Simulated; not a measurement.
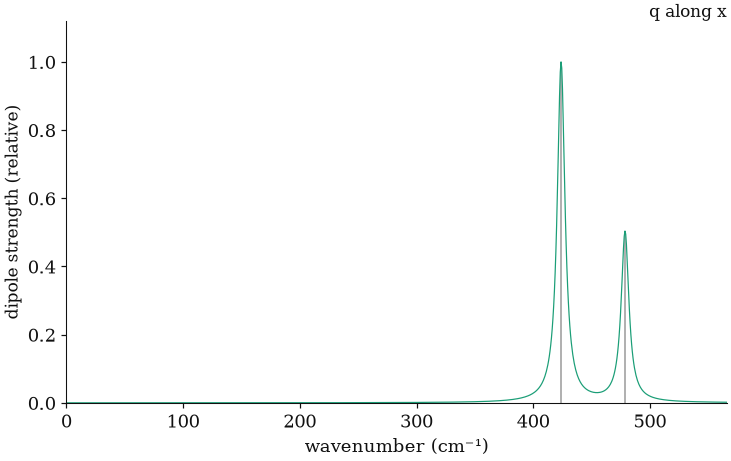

The figure shows the polar optical modes, transverse and longitudinal, approaching the zone centre along x. Lines are broadened by Lorentzians of 8 cm⁻¹ full width; the spectrum is scaled to its strongest line.

Method: optical phonons of an insulator on the approach to the zone centre along x, y and z with the field of polar modes, imaginary frequencies are negative; plane waves with PAW datasets. Level: PBEsol, no spin polarisation.

### For which of these solids was it computed?
A. MgO, Fm-3m (No. 225), 9.4 Å³/atom
B. Al₃GaN₄, P-43m (No. 215), 10.7 Å³/atom
C. AlP, F-43m (No. 216), 20.9 Å³/atom

C, AlP: strongest line at 423.9, highest clear line at 478.7 cm⁻¹. The others give: Al₃GaN₄, strongest line at 657.8, highest clear line at 846.2 cm⁻¹; MgO, strongest line at 381.6, highest clear line at 687.8 cm⁻¹.

For AlP, limits of the calculation: response not fully shown to be converged on the k mesh.

Time and hardware: 3 timed runs behind this (PBEsol phonon) needed 8.7 s to 2.2 min of wall time each, on 1 to 2 threads of AMD EPYC (Zen 3) or Intel Xeon at 2.7 GHz. The hosts were shared with other jobs. The program was a development build.
